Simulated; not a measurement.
## Two runs on SrIr2

System: SrIr2 (6 atoms in the cell).
Method of the first run: Kohn-Sham DFT of a periodic cell, PBEsol, built-in PAW, no spin polarisation.

The structure derives from an entry of the Crystallography Open Database. Text and figures count atoms from 1; the logs count them from 0 in places.

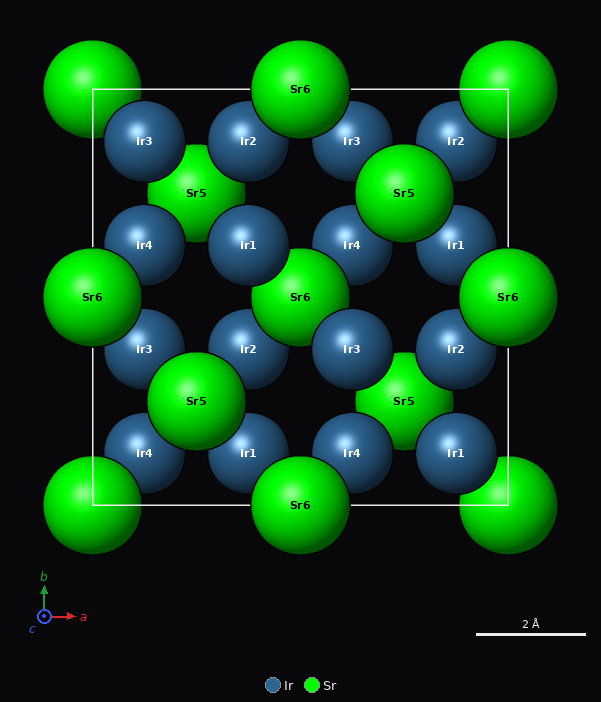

**Figure 1.** The structure as given in the input (spheres-only view of the cell 4 times as large as that of the calculation, set on its symmetry axes, along the c axis; atoms are numbered from 1 in the order of the input).

**Input, the first run**
```yaml
crystal:
  lattice:
    - [0.0, 3.85, 3.85]
    - [3.85, 0.0, 3.85]
    - [3.85, 3.85, 0.0]
  atoms:
    - { symbol: Ir, position: [0.125, 0.625, 0.125] }
    - { symbol: Ir, position: [0.125, 0.125, 0.625] }
    - { symbol: Ir, position: [0.625, 0.125, 0.125] }
    - { symbol: Ir, position: [0.125, 0.125, 0.125] }
    - { symbol: Sr, position: [0.75, 0.75, 0.75] }
    - { symbol: Sr, position: [0.5, 0.5, 0.5] }
hamiltonian:
  xc: pbesol
  pseudopotentials: { kind: paw }
kpoints:
  mp_grid: { grid: [6, 6, 6] }
scf:
  occupations: { method: fermi_dirac, width: 0.05 }
output:
  forces: true
  stress: true
  eigenvalues: true
```

Command:
```bash
dft run input.yaml --threads 2 --pin off --max-ram 5632MiB --backend cpu --events-out ev --progress --plain --runs-dir out
```

Hardware: 2 threads of Arm Neoverse V1, 24 GiB of memory available, shared host.

**Output, shortened to warnings, some set-up lines, iterations and results (the first run)**
```
Basis set: ecut = 420 eV, 2229 PW (Γ), exchange–correlation on 80×80×80 points (8 copies of the dense FFT grid, shifted against one another)
Symmetry: 48 space group operations
k-points: 16 of 216
Initial density: superposition of atomic densities (neutral atoms: chi_scale 0, normalization atom), corrected by the library's trained network
[...]
SCF iter   1: F=—  HF=-54181.928574 eV  |F-HF|=—  |Δ(HF+E_count)|=         —  Δρ=4.97e-3  dr2=1.76e-2  ethr=1.77e-3  ⟨swp⟩=7.8  Hψ=3571  notcnv=0  defer=7
SCF iter   2: F=—  HF=-54181.931293 eV  |F-HF|=—  |Δ(HF+E_count)|=   2.72e-3  Δρ=2.93e-3  dr2=9.15e-3  ethr=2.00e-5  ⟨swp⟩=2.4  Hψ=1477  notcnv=0  defer=20
SCF iter   3: F=—  HF=-54181.929645 eV  |F-HF|=—  |Δ(HF+E_count)|=   1.65e-3  Δρ=5.47e-4  dr2=2.76e-4  ethr=1.04e-5  ⟨swp⟩=2.0  Hψ=1107  notcnv=0  defer=21
SCF iter   4: F=—  HF=-54181.929605 eV  |F-HF|=—  |Δ(HF+E_count)|=   4.00e-5  Δρ=1.99e-4  dr2=1.20e-4  ethr=3.13e-7  ⟨swp⟩=2.5  Hψ=1508  notcnv=0  defer=21
SCF iter   5: F=—  HF=-54181.929588 eV  |F-HF|=—  |Δ(HF+E_count)|=   1.70e-5  Δρ=8.11e-5  dr2=2.67e-5  ethr=1.36e-7  ⟨swp⟩=1.2  Hψ=823  notcnv=0  defer=21
SCF iter   6: F=—  HF=-54181.929578 eV  |F-HF|=—  |Δ(HF+E_count)|=   1.04e-5  Δρ=3.67e-5  dr2=4.59e-6  ethr=3.03e-8  ⟨swp⟩=1.8  Hψ=877  notcnv=0  defer=21
SCF iter   7: F=-54181.929577 eV  HF=-54181.929577 eV  |F-HF|=7.09e-8  |Δ(HF+E_count)|=   1.03e-6  Δρ=5.77e-6  dr2=9.00e-8  ethr=1.14e-10  ⟨swp⟩=9.3  Hψ=4149  notcnv=0
SCF 1 converged in 7 iterations: F = -54181.929577 eV  dr2 = 9.00e-8
SCF converged after 7 iterations
Free energy (F): -54181.929577 eV
Harris-Foulkes:  -54181.929577 eV  (|F-HF|=7.09e-8)
Internal energy: -54181.875496 eV  (E = F + TS)
E sigma→0 (E₀):  -54181.902537 eV
Entropy (-TS):   -0.054080 eV (-9.013 meV/atom)
Fermi energy:    16.863329 eV
--- Per-component energies (eV) ---
  E_band       = -840.740657
  E_kinetic    = 2984.948688
  E_local      = -7718.399398  (includes V_loc(G=0)·N_el)
  E_nonlocal   = 716.700391
  E_hartree    = 2860.205732
  E_xc         = -1408.655332
  E_vxc        = -1521.038330  (∫ρ·V_xc dr)
  E_paw        = -41645.053977  (= ΣΔE_a)
  E_vpaw       = -1023.381675  (= ΣTr[D̂ρ^β])
  E_aug_tail   = 0.000224  (compensation charges beyond the density's cutoff)
  E_ewald      = -9972.951658
  E_core_change = 1.329834  (= ΣΔE_core)
  E_smearing   = -0.054080  (= −TS)
  E_closure    = -0.000000  (closes the sum)
  Σ components = -54181.929577   (vs F -54181.929577, Δ=0.00e0)
--- Forces (eV/Å), atoms counted from 1 ---
  atom   1  Ir     0.00000000    -0.00000000     0.00000000
  atom   2  Ir     0.00000000     0.00000000     0.00000000
  atom   3  Ir     0.00000000    -0.00000000     0.00000000
  atom   4  Ir     0.00000000    -0.00000000    -0.00000000
  atom   5  Sr     0.00000000    -0.00000000    -0.00000000
  atom   6  Sr     0.00000000    -0.00000000    -0.00000000
  max |Σ_I F_I| component: 2.78e-17 eV/Å
--- Stress (GPa, compression-positive) ---
       -3.757769       0.000000       0.000000
        0.000000      -3.757769      -0.000000
        0.000000       0.000000      -3.757769
  P = ⅓ Tr σ = -3.7578 GPa (-37.578 kbar)
```

The input of the second run differs as follows (lines with − go, lines with + come):
```diff
-    - { symbol: Ir, position: [0.125, 0.625, 0.125] }
-    - { symbol: Ir, position: [0.125, 0.125, 0.625] }
-    - { symbol: Ir, position: [0.625, 0.125, 0.125] }
-    - { symbol: Ir, position: [0.125, 0.125, 0.125] }
-    - { symbol: Sr, position: [0.75, 0.75, 0.75] }
-    - { symbol: Sr, position: [0.5, 0.5, 0.5] }
+    - { symbol: Ir, position: [0.125957, 0.624476, 0.119375] }
+    - { symbol: Ir, position: [0.122464, 0.12809, 0.624308] }
+    - { symbol: Ir, position: [0.634762, 0.121916, 0.120941] }
+    - { symbol: Ir, position: [0.121838, 0.123731, 0.135344] }
+    - { symbol: Sr, position: [0.751928, 0.73974, 0.759546] }
+    - { symbol: Sr, position: [0.508909, 0.492403, 0.503154] }
```

Predict how the results change.

With the same functional and potentials, the second run lies 4.2 meV per atom higher. The pressure goes from −3.76 to −3.55 GPa. The largest force goes from 0.000 to 0.356 eV/Å. The SCF takes 8 iterations against 7. The irreducible k-points go from 16 to 112. On the same kind of shared host the second run took about 11 times as long.

**Output, shortened to warnings, some set-up lines, iterations and results (the second run)**
```
Basis set: ecut = 420 eV, 2229 PW (Γ), exchange–correlation on 80×80×80 points (8 copies of the dense FFT grid, shifted against one another)
Symmetry: 1 space group operations
k-points: 112 of 216 (time reversal used)
Initial density: superposition of atomic densities (neutral atoms: chi_scale 0, normalization atom), corrected by the library's trained network
[...]
SCF iter   1: F=—  HF=-54181.902989 eV  |F-HF|=—  |Δ(HF+E_count)|=         —  Δρ=5.01e-3  dr2=1.77e-2  ethr=1.77e-3  ⟨swp⟩=7.6  Hψ=24994  notcnv=0  defer=67
SCF iter   2: F=—  HF=-54181.905891 eV  |F-HF|=—  |Δ(HF+E_count)|=   2.90e-3  Δρ=2.94e-3  dr2=9.06e-3  ethr=2.01e-5  ⟨swp⟩=2.8  Hψ=11527  notcnv=0  defer=152
SCF iter   3: F=—  HF=-54181.904272 eV  |F-HF|=—  |Δ(HF+E_count)|=   1.62e-3  Δρ=5.50e-4  dr2=2.80e-4  ethr=1.03e-5  ⟨swp⟩=2.0  Hψ=7819  notcnv=0  defer=152
SCF iter   4: F=—  HF=-54181.904225 eV  |F-HF|=—  |Δ(HF+E_count)|=   4.76e-5  Δρ=2.00e-4  dr2=1.15e-4  ethr=3.19e-7  ⟨swp⟩=2.3  Hψ=10536  notcnv=0  defer=152
SCF iter   5: F=—  HF=-54181.904212 eV  |F-HF|=—  |Δ(HF+E_count)|=   1.33e-5  Δρ=7.75e-5  dr2=2.39e-5  ethr=1.30e-7  ⟨swp⟩=1.2  Hψ=5758  notcnv=0  defer=152
SCF iter   6: F=—  HF=-54181.904212 eV  |F-HF|=—  |Δ(HF+E_count)|=   8.92e-7  Δρ=3.54e-5  dr2=4.13e-6  ethr=2.72e-8  ⟨swp⟩=1.7  Hψ=6131  notcnv=0  defer=152
SCF iter   7: F=—  HF=-54181.904212 eV  |F-HF|=—  |Δ(HF+E_count)|=   8.96e-7  Δρ=7.11e-6  dr2=1.33e-7  ethr=4.70e-9  ⟨swp⟩=2.0  Hψ=7595  notcnv=0  defer=152
SCF iter   8: F=-54181.904211 eV  HF=-54181.904211 eV  |F-HF|=3.21e-9  |Δ(HF+E_count)|=   2.61e-8  Δρ=1.39e-6  dr2=4.22e-9  ethr=1.14e-10  ⟨swp⟩=10.3  Hψ=22833  notcnv=0
SCF 1 converged in 8 iterations: F = -54181.904211 eV  dr2 = 4.22e-9
SCF converged after 8 iterations
Free energy (F): -54181.904211 eV
Harris-Foulkes:  -54181.904211 eV  (|F-HF|=3.21e-9)
Internal energy: -54181.849963 eV  (E = F + TS)
E sigma→0 (E₀):  -54181.877087 eV
Entropy (-TS):   -0.054249 eV (-9.041 meV/atom)
Fermi energy:    16.870506 eV
--- Per-component energies (eV) ---
  E_band       = -840.908414
  E_kinetic    = 2985.131131
  E_local      = -7724.511124  (includes V_loc(G=0)·N_el)
  E_nonlocal   = 716.728291
  E_hartree    = 2863.132179
  E_xc         = -1408.715997
  E_vxc        = -1521.118937  (∫ρ·V_xc dr)
  E_paw        = -41645.074556  (= ΣΔE_a)
  E_vpaw       = -1023.405885  (= ΣTr[D̂ρ^β])
  E_aug_tail   = 0.000229  (compensation charges beyond the density's cutoff)
  E_ewald      = -9969.869950
  E_core_change = 1.329834  (= ΣΔE_core)
  E_smearing   = -0.054249  (= −TS)
  E_closure    = 0.000000  (closes the sum)
  Σ components = -54181.904211   (vs F -54181.904211, Δ=0.00e0)
--- Forces (eV/Å), atoms counted from 1 ---
  atom   1  Ir     0.12856554     0.23413588     0.00801306
  atom   2  Ir    -0.25885942     0.11709491    -0.00775974
  atom   3  Ir     0.09452392     0.09189932    -0.12500950
  atom   4  Ir    -0.10956387     0.12080221     0.11008183
  atom   5  Sr     0.00928019    -0.27046096     0.16441409
  atom   6  Sr     0.13604873    -0.29345613    -0.14973774
  max |Σ_I F_I| component: 1.52e-5 eV/Å
--- Stress (GPa, compression-positive) ---
       -3.494890       0.022769      -0.018781
        0.022769      -3.535139      -0.001563
       -0.018781      -0.001563      -3.627928
  P = ⅓ Tr σ = -3.5527 GPa (-35.527 kbar)
```

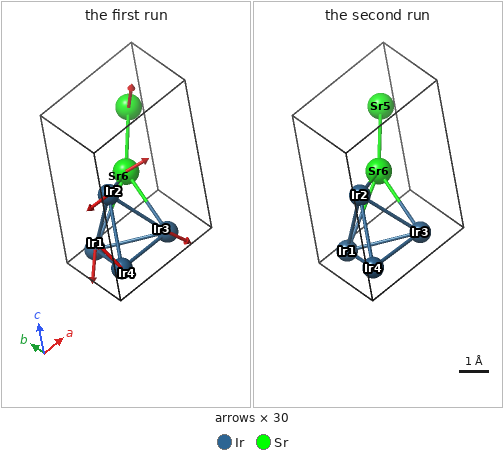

**Figure 2.** The two input geometries at one scale (ball-and-stick view of the cell of the calculation, seen slightly off an axis). The red arrows on the first give the shifts of the atoms relative to the cell, with their mean removed, magnified 30 times. Ir4 moves most: 0.043 Å. By element the largest moves are Ir 0.043 Å, Sr 0.039 Å. (The mean shift of all atoms is removed.) The lattice vectors keep their values. Among the contacts that change: Ir2–Sr6 3.192 → 3.130 Å, Ir1–Sr6 3.192 → 3.254 Å, Ir1–Sr5 3.192 → 3.140 Å, Ir2–Ir3 2.722 → 2.765 Å.

**The two runs side by side**

```tsv
quantity	the first run	the second run
outcome	converged	converged
free energy per atom (eV)	−9030.3216	−9030.3174
energy per atom, smearing taken to zero (eV)	−9030.3171	−9030.3128
gap on the mesh (eV)	0.00	0.00
pressure (GPa)	−3.76	−3.55
largest force (eV/Å)	0.000	0.356
SCF iterations	7	8
irreducible k-points	16	112
plane waves at Γ	2229	2229
wall time (shared host)	3.2 s	34 s
```

For both runs: Spin–orbit coupling is left out, which matters for Ir.
